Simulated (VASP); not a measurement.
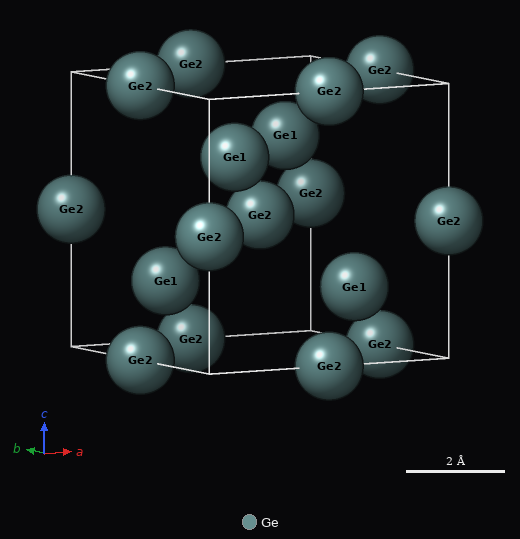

The input geometry of run A (spheres-only view of the cell 4 times as large as that of the calculation, set on its symmetry axes, seen at an oblique angle; atoms are numbered from 1 in the order of the input).

**What a change does: single-point calculation on Ge**

System: Ge (Fd-3m, 2 atoms in the cell).
Method of run A: Kohn-Sham DFT of a periodic cell, PBE, VASP PAW PBE potentials, recommended, no spin polarisation (VASP 6.6.1).

The structure derives from an entry of the Crystallography Open Database. 

INCAR, run A:
```
PREC = Accurate
ENCUT = 520
EDIFF = 1E-7
ISMEAR = 0
SIGMA = 0.022
LREAL = False
LASPH = True
NELM = 60
ALGO = Fast
ISIF = 2
LWAVE = False
LCHARG = False
GGA = PE
NBANDS = 21
```

KPOINTS, run A:
```
Automatic mesh
0
Gamma
  8 8 8
```

POSCAR, run A:
```
Ge
1.0
    0.0000000000      2.8289100000      2.8289100000
    2.8289100000      0.0000000000      2.8289100000
    2.8289100000      2.8289100000      0.0000000000
Ge
2
Direct
    0.7500000000      0.7500000000      0.7500000000
    0.5000000000      0.5000000000      0.5000000000
```

Command:
```bash
cat potpaw_PBE.64/Ge_d/POTCAR > POTCAR
mpirun -np 1 vasp_std > vasp.out
```

Hardware: 1 thread of Intel Xeon (Granite Rapids), 64 GiB of memory available, shared host.

OSZICAR and lines of OUTCAR (run A):
```
N       E                     dE             d eps       ncg     rms          rms(c)
DAV:   1     0.201081513906E+03    0.20108E+03   -0.14618E+04  1390   0.365E+03
DAV:   2     0.203043667584E+02   -0.18078E+03   -0.17521E+03  1218   0.652E+02
DAV:   3    -0.810918721680E+01   -0.28414E+02   -0.28254E+02  1363   0.147E+02
DAV:   4    -0.907115982715E+01   -0.96197E+00   -0.96136E+00  1403   0.317E+01
DAV:   5    -0.908692947285E+01   -0.15770E-01   -0.15769E-01  1343   0.452E+00    0.321E+00
RMM:   6    -0.902761833545E+01    0.59311E-01   -0.16984E-02  1537   0.131E+00    0.193E+00
RMM:   7    -0.899689343237E+01    0.30725E-01   -0.49805E-02  1604   0.199E+00    0.160E-01
RMM:   8    -0.899856425298E+01   -0.16708E-02   -0.39544E-03  1577   0.662E-01    0.462E-02
RMM:   9    -0.899879106324E+01   -0.22681E-03   -0.11737E-03  1568   0.408E-01    0.377E-02
RMM:  10    -0.899883963713E+01   -0.48574E-04   -0.36982E-04  1779   0.188E-01    0.154E-02
RMM:  11    -0.899884698114E+01   -0.73440E-05   -0.42856E-05  1599   0.839E-02    0.678E-03
RMM:  12    -0.899884507493E+01    0.19062E-05   -0.14187E-05  1621   0.499E-02    0.255E-03
RMM:  13    -0.899884520342E+01   -0.12849E-06   -0.54320E-06  1653   0.227E-02    0.144E-03
RMM:  14    -0.899884528550E+01   -0.82077E-07   -0.68644E-07  1225   0.846E-03
   1 F= -.89988453E+01 E0= -.89988236E+01  d E =-.433156E-04
[... from OUTCAR:]
  free energy    TOTEN  =        -8.99884529 eV
  energy without entropy =       -8.99880197  energy(sigma->0) =       -8.99882363
 E-fermi :   5.0172     XC(G=0):  -9.9229     alpha+bet :-10.4155
  free  energy   TOTEN  =        -8.9988452855 eV
  energy  without entropy=       -8.9988019699  energy(sigma->0) =       -8.99882363
```

For run B the input was changed thus:
```diff
+ALGO = Normal
+EDIFF = 1E-6
+NELM = 100
-EDIFF = 1E-7
-SIGMA = 0.022
-NELM = 60
-ALGO = Fast
-NBANDS = 21
+SIGMA = 0.03
-Automatic mesh
+k-points
```

Predict how the results change.

The free energy of run B is 0.01 meV per atom lower, the joint effect of these numerical settings. The SCF takes 12 iterations against 14. On the same kind of shared host run B took about 0.68 times as long.

OSZICAR and lines of OUTCAR (run B):
```
N       E                     dE             d eps       ncg     rms          rms(c)
DAV:   1     0.167152259773E+03    0.16715E+03   -0.15697E+04  1074   0.424E+03
DAV:   2     0.122331958266E+02   -0.15492E+03   -0.15225E+03  1044   0.542E+02
DAV:   3    -0.844706680801E+01   -0.20680E+02   -0.20525E+02  1134   0.148E+02
DAV:   4    -0.907650667982E+01   -0.62944E+00   -0.62858E+00  1186   0.301E+01
DAV:   5    -0.908707134363E+01   -0.10565E-01   -0.10564E-01  1182   0.405E+00    0.321E+00
DAV:   6    -0.902784020823E+01    0.59231E-01   -0.24834E-02  1114   0.167E+00    0.191E+00
DAV:   7    -0.899696914978E+01    0.30871E-01   -0.56587E-02  1112   0.227E+00    0.148E-01
DAV:   8    -0.899869826498E+01   -0.17291E-02   -0.61415E-03  1138   0.108E+00    0.416E-02
DAV:   9    -0.899884834995E+01   -0.15008E-03   -0.25672E-04  1184   0.228E-01    0.146E-02
DAV:  10    -0.899886234992E+01   -0.14000E-04   -0.43906E-05  1196   0.908E-02    0.580E-03
DAV:  11    -0.899886404767E+01   -0.16977E-05   -0.67955E-06  1288   0.480E-02    0.183E-03
DAV:  12    -0.899886401312E+01    0.34550E-07   -0.26025E-07   568   0.995E-03
   1 F= -.89988640E+01 E0= -.89988252E+01  d E =-.776896E-04
[... from OUTCAR:]
  free energy    TOTEN  =        -8.99886401 eV
  energy without entropy =       -8.99878632  energy(sigma->0) =       -8.99882517
 E-fermi :   5.0204     XC(G=0):  -9.9229     alpha+bet :-10.4155
  free  energy   TOTEN  =        -8.9988640131 eV
  energy  without entropy=       -8.9987863235  energy(sigma->0) =       -8.99882517
```

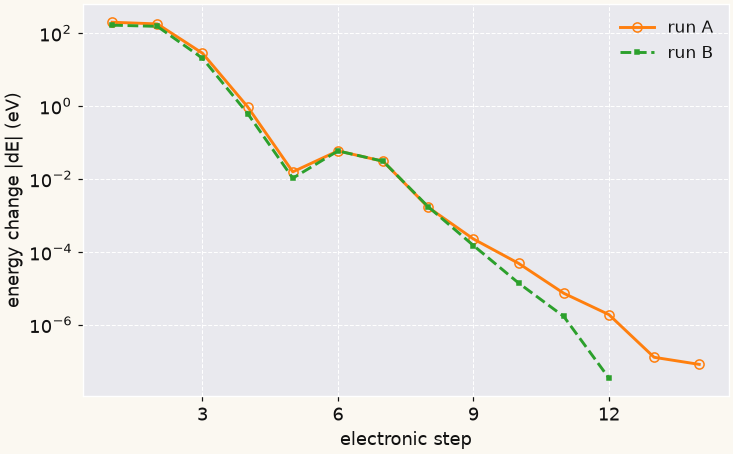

Convergence of the two runs: energy change |dE| against the electronic step. Run A takes 14 steps in all, and run B takes 12.

The two runs side by side:

| quantity | run A | run B |
| --- | --- | --- |
| outcome | converged | converged |
| free energy per atom (eV) | −4.4994 | −4.4994 |
| pressure (GPa) | 3.54 | 3.48 |
| largest force (eV/Å) | 0.000 | 0.000 |
| SCF iterations | 14 | 12 |
| irreducible k-points | 29 | 29 |
| plane waves at Γ | 1243 | 1243 |

Of two timed runs behind this (PBE single point; inputs of 2 atoms), the shorter took 9.8 s of wall time and the longer 14 s, on one MPI rank of Intel Xeon 6975P-C (Granite Rapids). The machines were shared with other jobs, which can slow a run.
